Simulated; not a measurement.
The structure in question:

```xyz
6
Lattice="4.8457 0.0000 0.0000 0.0000 4.8457 0.0000 0.0000 0.0000 4.8457" Properties=species:S:1:pos:R:3 pbc="T T T"
Zr    1.2114    1.2114    3.6343
Zr    3.6343    1.2114    1.2114
Zr    1.2114    3.6343    1.2114
Zr    3.6343    3.6343    3.6343
O     0.0000    0.0000    0.0000
O     2.4229    2.4229    2.4229
```

Q: Work out the structure from the coordinates.

A: The formula is Zr2O. It is primitive cubic, space group Pn-3m (No. 224). Its structure type: cuprite (Cu₂O) type. Cell content: 4 Zr, 2 O, that is 2 formula units. Zr bonds to two O in a linear arrangement at 2.10 Å. Each O has four Zr in a tetrahedral arrangement at 2.10 Å. Some metal-metal contacts may not be counted. The bonds build a three-dimensional framework.

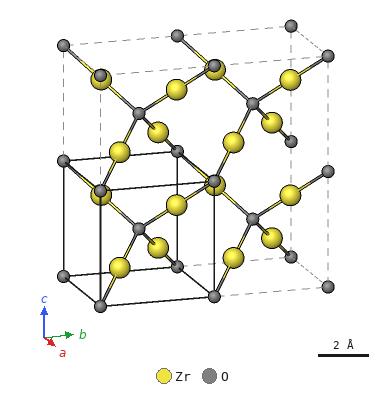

The image is a ball-and-stick drawing of a crystal, viewed slightly off an axis. The picture spans 1×2×2 cells, one conventional unit cell being drawn with solid lines.

The starting point was a structure listed in the Materials Project. Relaxation method: unnamed code, DFT r2SCAN, scalar-relativistic, plane waves, PAW.

Timing: a run of the r2SCAN cell relaxation behind this (6 atoms in its input) took 83 s of wall time on one thread of Arm Neoverse V1, with a peak memory of 0.64 GiB. Command: `dft run input.yaml --threads 1 --pin off --max-ram 2560MiB --backend cpu --events-out ev --progress --plain --runs-dir out`. The host was shared, so the time is rough. The program was a development build.
